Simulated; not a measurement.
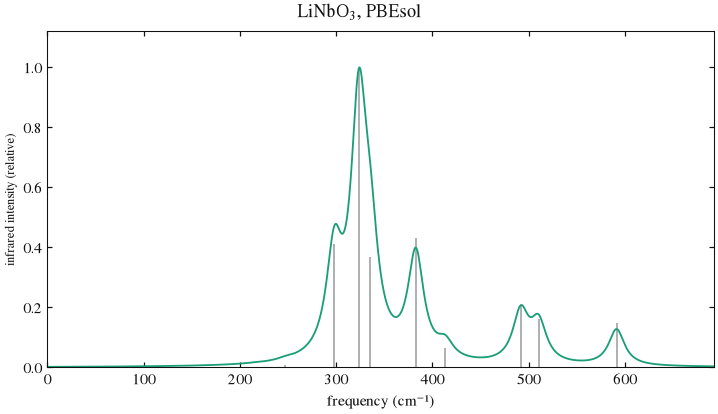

The figure shows the infrared spectrum of the zone-centre phonons for LiNbO₃, space group C2/m (No. 12). Lines are broadened by Lorentzians of 20 cm⁻¹ full width; the spectrum is scaled to its strongest line. These are zero-field (TO) frequencies; inactive modes don't show.

Structure:
```yaml
crystal:
  lattice:
    - [2.51275, -4.81520, 0.04490]
    - [2.51275, 4.81520, 0.04490]
    - [-1.10487, 0.00000, 4.92806]
  atoms:
    - { symbol: Li, position: [0.33589, 0.66411, 0.50000] }
    - { symbol: Li, position: [0.66411, 0.33589, 0.50000] }
    - { symbol: Nb, position: [0.15610, 0.84390, 0.00000] }
    - { symbol: Nb, position: [0.84390, 0.15610, 0.00000] }
    - { symbol: O, position: [0.80185, 0.80185, 0.79719] }
    - { symbol: O, position: [0.19815, 0.19815, 0.20281] }
    - { symbol: O, position: [0.03640, 0.45210, 0.76357] }
    - { symbol: O, position: [0.54790, 0.96360, 0.23643] }
    - { symbol: O, position: [0.96360, 0.54790, 0.23643] }
    - { symbol: O, position: [0.45210, 0.03640, 0.76357] }
```

Calculation: perturbation theory at the zone centre of a relaxed insulator, optical modes (intensities summed over a level), dielectric tensors and Born charges, a negative frequency is imaginary, spin-unpolarised plane waves. Level: PBEsol.

```csv
setting,value
periodic directions,3
potentials,PAW
wave cutoff,420 eV
k mesh,4×4×4
```

Question: Which are the strongest infrared lines?

Answer: The strongest infrared line is at 323.6 cm⁻¹, followed by 382.7 (43 % of it), 298.1 (41 % of it) and 335.6 (37 % of it).

Run time: the PBEsol phonon run behind this took 1.8 min of wall time on 4 threads of Arm Neoverse V2, with a peak memory of 1.3 GiB. Command: `dft run input.yaml --threads 4 --pin off --max-ram 6451MiB --backend cpu --events-out ev --progress --plain --runs-dir out`. The host was shared, so the time is rough. The program was a development build.
